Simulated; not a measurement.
Hf: band-structure calculation

Hf (P-1, 2 atoms in the cell), computed with DFT, PBEsol, all-electron LAPW, scalar-relativistic, no spin polarisation.

The structure derives from an entry of the Crystallography Open Database. It belongs to a series of runs on one base structure; here: equal xy, yz and zx shear strains of -1 %. Figures and captions count atoms from 1; the log counts them from 0 in places.

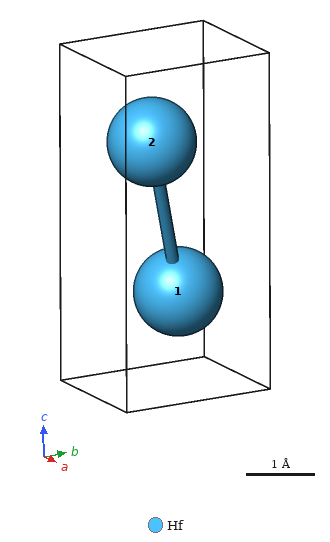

Figure 1. The structure as given in the input (ball-and-stick view of the cell of the calculation, seen slightly off an axis; atoms are numbered from 1 in the order of the input).

Summary

```csv
quantity,value
outcome,converged
space group (tolerance 0.01 Å),P-1 (2)
electrons in bands,72
free energy,−820253.8489 eV
Fermi energy,20.056 eV
pressure,−3.70 GPa
electronic character,metal
largest force (length of the vector),0.026 eV/Å
hardware,"1 thread of Arm Neoverse V2, 24 GiB of memory available, shared host"
wall time,4 min
peak memory,2 GiB
```

Spin–orbit coupling is left out, which matters for Hf.

The input
```yaml
crystal:
  lattice:
    - [3.1966985242, -0.0159834926, -0.0159834926]
    - [-1.6121913728, 2.7764138765, -0.0058503643]
    - [-0.025289, -0.025289, 5.0578]
  atoms:
    - { symbol: Hf, position: [0.3333333333, 0.6666666667, 0.25] }
    - { symbol: Hf, position: [0.6666666667, 0.3333333333, 0.75] }
kpoints:
  mp_grid: { grid: [13, 13, 7] }
  band_path:
    path:
      - [0.0, 0.0, 0.0]
      - [0.0, 0.0, 0.5]
      - [-0.5, 0.5, 0.0]
      - [0.0, 0.0, 0.0]
      - [0.0, -0.5, 0.0]
      - [-0.5, 0.0, 0.5]
      - [0.0, 0.0, 0.0]
      - [-0.5, 0.0, 0.0]
      - [0.0, -0.5, 0.5]
    npoints: 5
scf:
  occupations: { method: fermi_dirac, width: 0.05 }
hamiltonian:
  xc: pbesol
  pseudopotentials: { kind: all_electron, lapw: { basis_error: 0.0005 } }
output:
  forces: true
  stress: true
  eigenvalues: true
```

Run as:
```bash
dft run input.yaml --threads 1 --pin off --max-ram 3072MiB --backend cpu --events-out ev --progress --plain --runs-dir out
```

Log
```
LAPW: plane waves up to 7.853 Å⁻¹, error target 5.0e-4 eV per atom; small_component_spin mean_spin; Hf in spheres of 1.553 Å, 36 of its electrons in bands, Dirac shells [] (how accurate: hamiltonian.pseudopotentials.lapw.basis_error, Limitations)
Engine: dft, aarch64-unknown-linux-gnu
Pseudopotentials: kind: all_electron
Pseudopotential: Hf, LAPW, valence charge 36, lapw/all_electron/scalar/gaussian/Hf, Koelling and Harmon's equation, gaussian nucleus
Functional definition: PBEsol
  exchange = pbesol_x
  correlation = pbesol_c
Crystal: 2 atoms, lattice volume = 44.757 Å³
Basis set: ecut = 234.93772892233721 eV, 371 PW (Γ), FFT grids on a1+a2, −a1, a3, exchange–correlation at level 2
Bands: 44, of which v1, the nominal top of the filled ones, is band 36 counted from 1 (35 counted from 0)
Symmetry: 2 space group operations
Space group: P-1 (ITA 2), of the structure as read, at distance tolerance 3.6e-5 Å
k-points: 592 of 1183
Non-local potential: Hf, projectors of the file, none
Initial density: superposition of atomic densities (chi_scale 0.1, normalization cell)
Initial wavefunctions: plane waves of lowest kinetic energy (no species holds an atomic orbital)
Functional: x = pbesol(κ = 0.804, μ = 0.12345679012345678), c = pbesol(β = 0.046)
iter 1 solved again at ethr=3.14e-4 eV; its pass at ethr=1.00e-1 eV (dr2=2.26e-1 eV) is discarded
SCF iter   1: F=—  HF=-820254.115432 eV  |F-HF|=—  |Δ(HF+E_count)|=         —  Δρ=2.38e-2  dr2=2.26e-1  ethr=3.14e-4  ⟨swp⟩=2.5  Hψ=160958  notcnv=0
preconditioner: auto → Kerker (q_TF=auto, 2.953 Å⁻¹)  [metal: Δε(μ)=0.003 eV  Ē_g=17.890 eV  σ=0.050 eV  W_gap=0.02  n_scr=22 (ndim 8)  ℏωp=38.5 eV  f_vac=0.000  D(μ)=1.42/eV (n_scr^D=8)]
SCF iter   2: F=—  HF=-820253.907098 eV  |F-HF|=—  |Δ(HF+E_count)|=   2.08e-1  Δρ=1.45e-2  dr2=9.67e-2  ethr=3.14e-4  ⟨swp⟩=2.0  Hψ=82296  notcnv=0
SCF iter   3: F=—  HF=-820253.872321 eV  |F-HF|=—  |Δ(HF+E_count)|=   3.48e-2  Δρ=1.03e-2  dr2=5.21e-2  ethr=1.34e-4  ⟨swp⟩=2.0  Hψ=77929  notcnv=0
SCF iter   4: F=—  HF=-820253.850390 eV  |F-HF|=—  |Δ(HF+E_count)|=   2.19e-2  Δρ=5.56e-3  dr2=1.69e-2  ethr=7.23e-5  ⟨swp⟩=2.0  Hψ=73611  notcnv=0
iter 5 solved again at ethr=1.14e-6 eV; its pass at ethr=2.35e-5 eV (dr2=8.17e-4 eV) is discarded
SCF iter   5: F=—  HF=-820253.848901 eV  |F-HF|=—  |Δ(HF+E_count)|=         —  Δρ=1.19e-3  dr2=8.17e-4  ethr=1.14e-6  ⟨swp⟩=2.0  Hψ=130960  notcnv=0
the basis was enlarged: its passes take 651.1 KiB over the memory plan, 1 of 1 planned eigensolver slots
SCF iter   6: F=—  HF=-820253.848941 eV  |F-HF|=—  |Δ(HF+E_count)|=   3.97e-5  Δρ=3.86e-4  dr2=7.65e-5  ethr=1.14e-6  ⟨swp⟩=2.0  Hψ=77953  notcnv=0
SCF iter   7: F=—  HF=-820253.848937 eV  |F-HF|=—  |Δ(HF+E_count)|=   3.73e-6  Δρ=1.13e-4  dr2=8.09e-6  ethr=1.06e-7  ⟨swp⟩=2.0  Hψ=77953  notcnv=0
SCF iter   8: F=—  HF=-820253.848936 eV  |F-HF|=—  |Δ(HF+E_count)|=   1.34e-6  Δρ=2.90e-5  dr2=5.22e-7  ethr=1.12e-8  ⟨swp⟩=2.0  Hψ=77956  notcnv=0
SCF iter   9: F=—  HF=-820253.848936 eV  |F-HF|=—  |Δ(HF+E_count)|=   1.63e-7  Δρ=1.36e-5  dr2=9.71e-8  ethr=7.25e-10  ⟨swp⟩=2.0  Hψ=77954  notcnv=0
SCF iter  10: F=-820253.848936 eV  HF=-820253.848936 eV  |F-HF|=1.09e-8  |Δ(HF+E_count)|=   6.61e-8  Δρ=5.86e-6  dr2=1.56e-8  ethr=1.35e-10  ⟨swp⟩=2.0  Hψ=77954  notcnv=0
SCF 1 converged in 10 iterations: F = -820253.848936 eV  dr2 = 1.56e-8
```

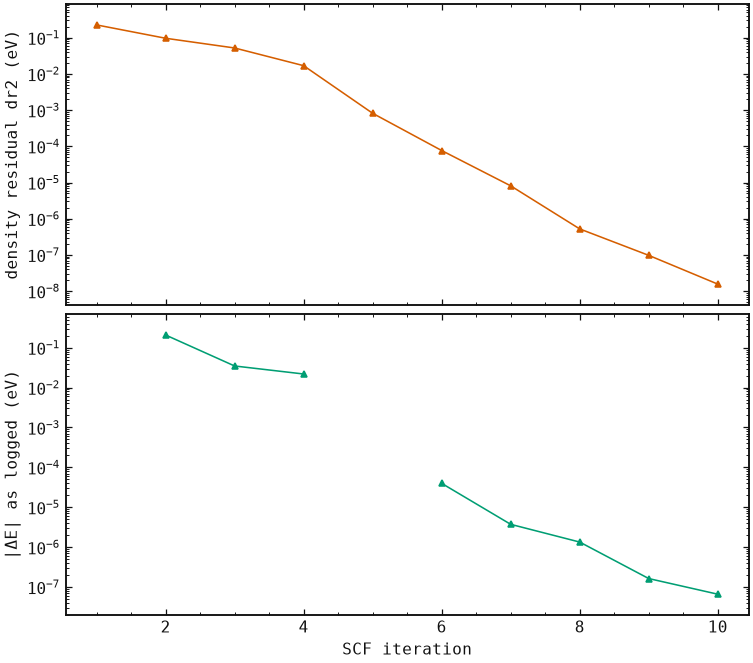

Figure 2. Convergence of the self-consistent field: density residual dr2 and size of the energy change against the SCF iteration. The residual falls at every step.

```
NSCF: frozen V_eff on 41 k-points
SCF converged after 10 iterations
Free energy (F): -820253.848936 eV
Harris-Foulkes:  -820253.848936 eV  (|F-HF|=1.09e-8)
Internal energy: -820253.835651 eV  (E = F + TS)
E sigma→0 (E₀):  -820253.842293 eV
Entropy (-TS):   -0.013285 eV (-6.642 meV/atom)
Fermi energy:    20.055797 eV
--- Per-component energies (eV) ---
  E_band       = -3540.088075
  E_kinetic    = 912601.793968
  E_xc         = -16580.949431
  E_electrostatic = -1716274.680189  (all electrons and nuclei)
  E_smearing   = -0.013285  (= −TS)
  E_closure    = 0.000000  (closes the sum)
  E_atoms      = -820238.075759  (free atoms, spherical and without spin; not in F)
  Σ components = -820253.848936   (vs F -820253.848936, Δ=0.00e0)
  Basis errors (estimates in eV, not in F): energy 1.2e-4 per atom: plane waves 9.6e-5 (4.9e-5 summed), levels above the bands 1.0e-69, relativity 1.6e-8, radial functions 1.9e-5, core shells 2.3e-7; eigenvalues (radial functions only) 4.0e-7; not estimated: angular momenta, meshes, grids; target (lapw.basis_error) 5.0e-4; muffin-tin radii Hf 1.553 Å
--- Forces (eV/Å), atoms counted from 1 ---
  atom   1  Hf     0.02627043     0.00034150     0.00180770
  atom   2  Hf    -0.02627043    -0.00034150    -0.00180770
  max |Σ_I F_I| component: 0.00e0 eV/Å
--- Stress (GPa, compression-positive) ---
       -3.636836       0.676064       0.494138
        0.676064      -3.627260       0.494063
        0.494138       0.494063      -3.832939
  P = ⅓ Tr σ = -3.6990 GPa (-36.990 kbar)
--- Band table (eV; the first three rows and the last of 592) ---
  k-point 0: bands = ["-181.0793", "-181.0793", "-181.0791", "-181.0791", "-181.0749", "-181.0749", "-181.0534", "-181.0534", "-181.0533", "-181.0533", "-41.8297", "-41.7580", "-10.9688", "-10.2303", "-10.2195", "-10.1013", "-10.0982", "-10.0858", "8.1934", "8.2241", "8.2253", "8.2274", "8.2286", "8.2288", "8.2312", "8.2383", "8.2392", "8.2486", "8.2666", "8.2676", "8.3057", "8.3093", "12.6739", "16.3364", "20.7202", "21.1195", "21.3045", "21.4869", "21.9469", "22.1141", "22.6412", "22.7001", "25.3466", "25.4046"]
  k-point 1: bands = ["-181.0793", "-181.0793", "-181.0791", "-181.0791", "-181.0749", "-181.0749", "-181.0534", "-181.0534", "-181.0533", "-181.0533", "-41.8261", "-41.7616", "-10.9282", "-10.2240", "-10.2133", "-10.1406", "-10.1077", "-10.0962", "8.1939", "8.2161", "8.2174", "8.2265", "8.2271", "8.2327", "8.2336", "8.2406", "8.2416", "8.2493", "8.2700", "8.2708", "8.3059", "8.3091", "12.8616", "16.2357", "20.4628", "21.0219", "21.1799", "21.3449", "21.7960", "21.9616", "22.9387", "23.0037", "25.4196", "25.4771"]
  k-point 2: bands = ["-181.0793", "-181.0793", "-181.0791", "-181.0791", "-181.0749", "-181.0749", "-181.0534", "-181.0534", "-181.0533", "-181.0533", "-41.8162", "-41.7716", "-10.8131", "-10.2684", "-10.2063", "-10.1956", "-10.1256", "-10.1146", "8.1961", "8.2098", "8.2111", "8.2184", "8.2223", "8.2234", "8.2325", "8.2488", "8.2544", "8.2553", "8.2738", "8.2745", "8.3064", "8.3086", "13.3982", "15.8447", "20.0795", "20.8864", "20.9077", "21.0981", "21.4621", "21.6255", "23.6227", "23.6915", "25.4381", "25.4947"]
  k-point 591: bands = ["-181.0793", "-181.0793", "-181.0791", "-181.0791", "-181.0749", "-181.0749", "-181.0534", "-181.0534", "-181.0533", "-181.0533", "-41.7710", "-41.7460", "-10.8048", "-10.6625", "-10.5529", "-10.4071", "-10.2772", "-10.2181", "8.1971", "8.2063", "8.2176", "8.2273", "8.2352", "8.2386", "8.2476", "8.2507", "8.2534", "8.2578", "8.2645", "8.2787", "8.2804", "8.2821", "16.4217", "17.5736", "18.1769", "19.1192", "20.7947", "21.0816", "21.4943", "24.9436", "25.5447", "25.6252", "26.5432", "28.1718"]
```

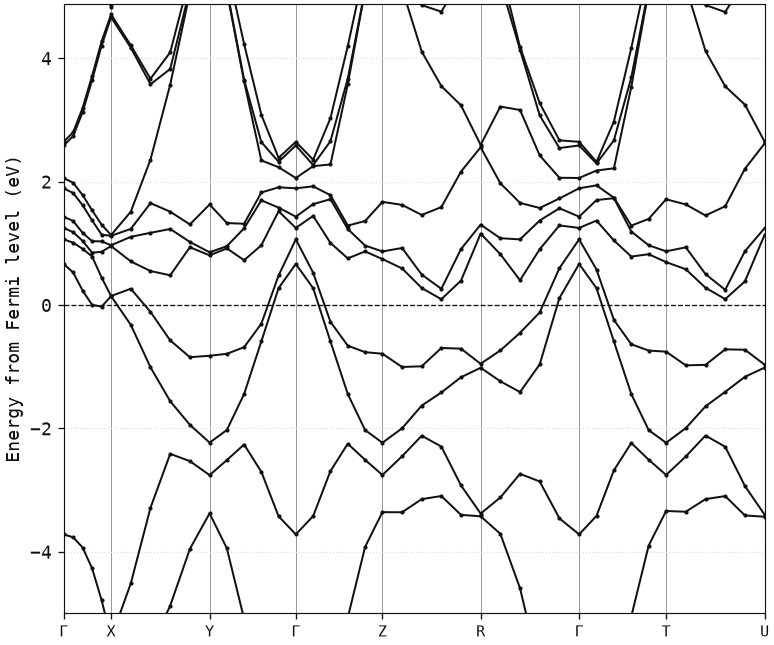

Figure 3. Band structure along Γ–X–Y–Γ–Z–R–Γ–T–U, with energies from the Fermi level. Bands cross the Fermi level: a metal at this level of theory.
